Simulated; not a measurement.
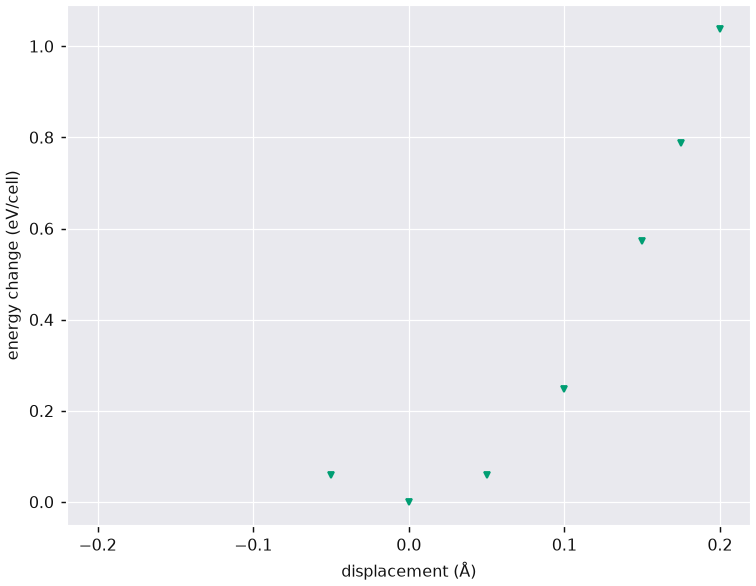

The plot gives the computed energy change against displacement for BN, space group P6_3mc (No. 186).

Starting cell:
```
CELL_PARAMETERS angstrom
2.55394 0.00000 0.00000
-1.27697 2.21178 0.00000
0.00000 0.00000 4.22685
ATOMIC_POSITIONS crystal
B 0.66667 0.33333 0.99972
B 0.33333 0.66667 0.49972
N 0.66667 0.33333 0.62528
N 0.33333 0.66667 0.12528
```

Method: all atoms of one element of a crystal moved along a line, all else fixed, by plane-wave density functional theory with PAW datasets, free energies less that of the undisturbed cell; scalar-relativistic. Level: PBE, no spin polarisation.

| setting | value |
| --- | --- |
| wave cutoff | 420 eV |
| k mesh | 12×12×6 |
| occupations | Gaussian |
| smearing width | 0.05 eV |
| k shift | (0, 0, 0) (mesh steps) |
| start | as given |
| moved element | B |
| direction | (0.5774, 0.5774, 0.5774) (Cartesian unit vector) |

The points at displacement −0.200 Å, −0.150 Å and −0.100 Å are left out of the plot. What values does the calculation give there?

```json
{"displacement (Å)": "-0.200", "energy change (eV/cell)": "0.83"}
{"displacement (Å)": "-0.150", "energy change (eV/cell)": "0.49"}
{"displacement (Å)": "-0.100", "energy change (eV/cell)": "0.22"}
```

Limits of the calculation: reference crystal is not relaxed.

Run times: 10 of the runs behind this (PBE single point; inputs of 4 atoms) took 2 to 18 s of wall time each (median 12 s), on one thread of Intel Xeon Platinum 8259CL (Skylake/Cascade Lake). Launch command: `dft run input.yaml --threads 1 --pin off --max-ram 2560MiB --backend cpu --events-out ev --progress --plain --runs-dir out`. The hosts were shared with other jobs. The program was a development build.
